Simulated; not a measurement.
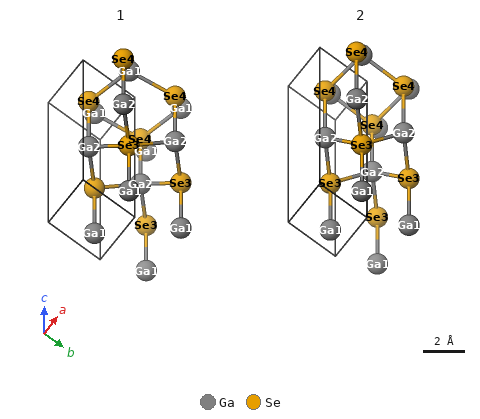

Two geometries of crystalline GaSe (a generated structure, set up in P6_3mc), drawn at one scale. One is the start of a relaxation, the other its converged end. The picture is a ball-and-stick view of the cell of the calculation, repeated 2 × 2 × 1 with one cell outlined, seen from a free direction.

Computed with DFT PBE, scalar-relativistic, plane waves, PAW. (plane-wave cutoff 420 eV; k-point mesh 12 × 12 × 6; occupations gaussian; smearing width 0.1 eV; no spin polarisation; cell and atoms relaxed; force threshold 0.01 eV/Å; at most 60 steps)

Q: Which of the two is the end point?

A: Structure 2 is the relaxed one. Case: As → Se on all its sites, cell and atoms relaxed. Over 8 accepted moves (10 points after the start) the energy falls by 65.6 meV per atom. The largest force component goes from 0.11 to 0.0011 eV/Å. The pressure goes from 0.40 to 0.01 GPa. At 2 points the geometry stayed and the basis and grid were re-selected for the new cell (energy shift of 0.4 meV per atom at most each time). The largest moves relative to the cell, 0.14 Å, are those of Ga1, Ga2, Se3 and Se4. Se3 goes along −c. By element the largest moves are Se 0.14 Å, Ga 0.14 Å. Cell: a = b 4.336 → 3.943 Å (−9.1 %), c 7.065 → 8.032 Å (+13.7 %). Volume −6.0 %. Near-neighbour distances that change, for instance: Ga1–Se3 2.668 → 2.754 Å, Ga1–Se4 2.649 → 2.603 Å. Bond angles that change, for instance: Se4–Ga1–Se4 109.9° → 98.5°, Ga1–Se4–Ga1 109.9° → 98.5°, Se3–Ga1–Se4 109.0° → 119.0°. The space group stays P6_3mc (No. 186).

The PBE cell relaxation behind this (4 atoms in its input) took 4.9 min of wall time on one thread of Arm Neoverse V2, with a peak memory of 0.51 GiB. Command: `dft run input.yaml --threads 1 --pin off --max-ram 2560MiB --backend cpu --events-out ev --progress --plain --runs-dir out`. The host was shared with other jobs. The program was a development build.
